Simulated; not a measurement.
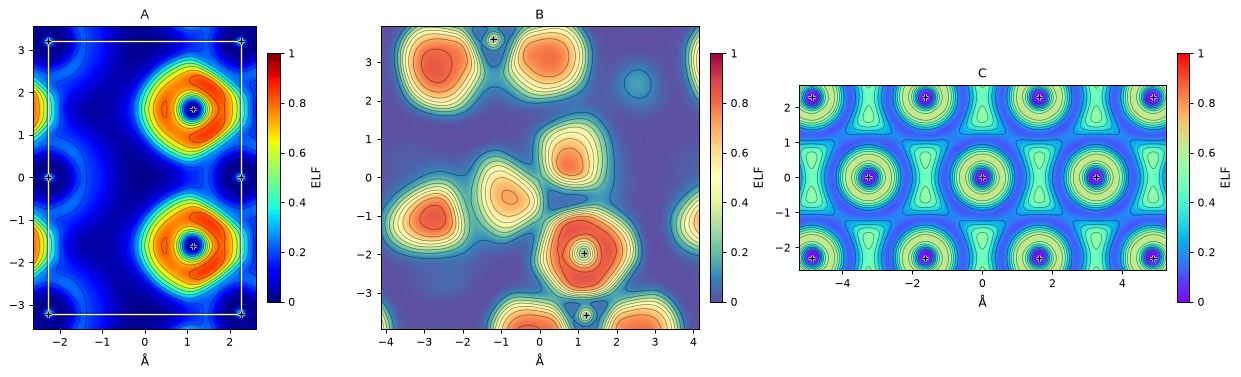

The ELF of 3 systems, each on a plane through atoms (crosses mark nuclei in the plane).

Computed with DFT PBE, scalar-relativistic, plane waves, PAW.

System 1: GaN, the (101) plane of the conventional cell. Space group F-43m; a cell that goes back to a database of computed crystals (as listed there, or changed since), not necessarily the ambient phase.

System 2: Ti, the (11̄0) plane of the conventional cell. Space group Im-3m; computed without spin polarisation.

```xyz
2
Lattice="3.2555 0.0000 0.0000 0.0000 3.2555 0.0000 0.0000 0.0000 3.2555" Properties=species:S:1:pos:R:3 pbc="T T T"
Ti    0.0000    0.0000    0.0000
Ti    1.6278    1.6278    1.6278
```

System 3: SiO2, the (111) plane of the conventional cell. Space group P6₂22; a cell that goes back to a database of computed crystals (as listed there, or changed since), not necessarily the ambient phase.

```
Si O
1.0
     5.10538    0.00000    0.00000
    -2.55269    4.42139    0.00000
     0.00000    0.00000    5.58505
Si O
3 6
Direct
  0.00000 0.50000 0.66667
  0.50000 0.50000 0.33333
  0.50000 0.00000 0.00000
  0.79198 0.58396 0.50000
  0.20802 0.79198 0.83333
  0.58396 0.79198 0.16667
  0.20802 0.41604 0.50000
  0.79198 0.20802 0.83333
  0.41604 0.20802 0.16667
```

Q: Match each panel to its system.

A: Panel A is system 1, GaN: the plane holds Ga and N. Ga–N (1.97 Å): the ELF peaks at about 0.85 in the valence shell of N, 0.7 Å from its nucleus, and is about 0.45 at the midpoint. Panel B is system 3, SiO2: the plane holds Si and O. Si–O (1.62 Å): the ELF peaks at about 0.85 between the atoms: a short, strongly polar bond. Panel C is system 2, Ti: the plane holds Ti. Ti–Ti (2.82 Å): the ELF is about 0.20 at the midpoint (no shared electron pair shows on this line).

Cost: 3 timed runs behind this (PBE cell relaxation) took 6.7 to 18 s of wall time each, on 1 to 4 threads of Arm Neoverse V1 or Arm Neoverse V2. Launch command of the longest: `dft run input.yaml --threads 4 --pin off --max-ram 10240MiB --backend cpu --events-out ev --progress --plain --runs-dir out`. The hosts were shared, so the times are rough. The program was a development build.
